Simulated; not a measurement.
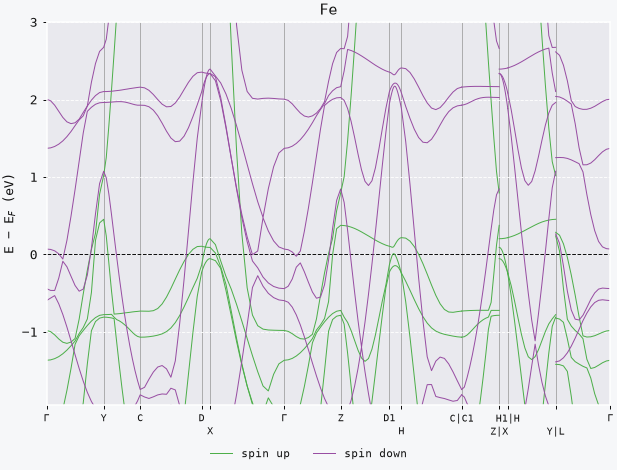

Band structure of Fe, space group Fmmm (No. 69), close to I4/mmm, 1 atom in the primitive cell (a = 2.76 Å, b = 2.47 Å, c = 2.45 Å, α = 68.26°, β = 56.19°, γ = 55.55°). Method: RPBE, built-in PAW, collinear spin, ferromagnetic start, no spin-orbit coupling, 13×13×13 k mesh, 420 eV cutoff, Fermi-Dirac smearing of 0.05 eV. Energies are counted from the Fermi level.

A metal: bands cross the Fermi level along this path. At Γ the nearest levels lie 0.44 eV below and 0.07 eV above the Fermi level.

The run ends ferromagnetic, with 2.20 μB a cell. The PAW data sets were made with another functional. The cell is at 5 GPa in this functional. Bands are joined in order of energy, so crossings between the computed points show as kinks or gaps. In reduced coordinates of the cell that was run, Y is (0.5, 0, 0.5), C is (0.5, 0.246, 0.746), D is (0.074, 0.5, 0.574), X is (0, 0.5, 0.5), Z is (0.5, 0.5, 0), D1 is (0.926, 0.5, 0.426), H is (0.924, 0.424, 0.5), C1 is (0.5, 0.754, 0.254), H1 is (0.076, 0.576, 0.5) and L is (0.5, 0.5, 0.5).

Cost: the RPBE band structure behind this took 9.6 s of wall time on 2 threads of Arm Neoverse V1, with a peak memory of 0.37 GiB. Command: `dft run input.yaml --threads 2 --pin off --max-ram 5632MiB --backend cpu --events-out ev --progress --plain --runs-dir out`. The host was shared, so the time is rough. The program was a development build.
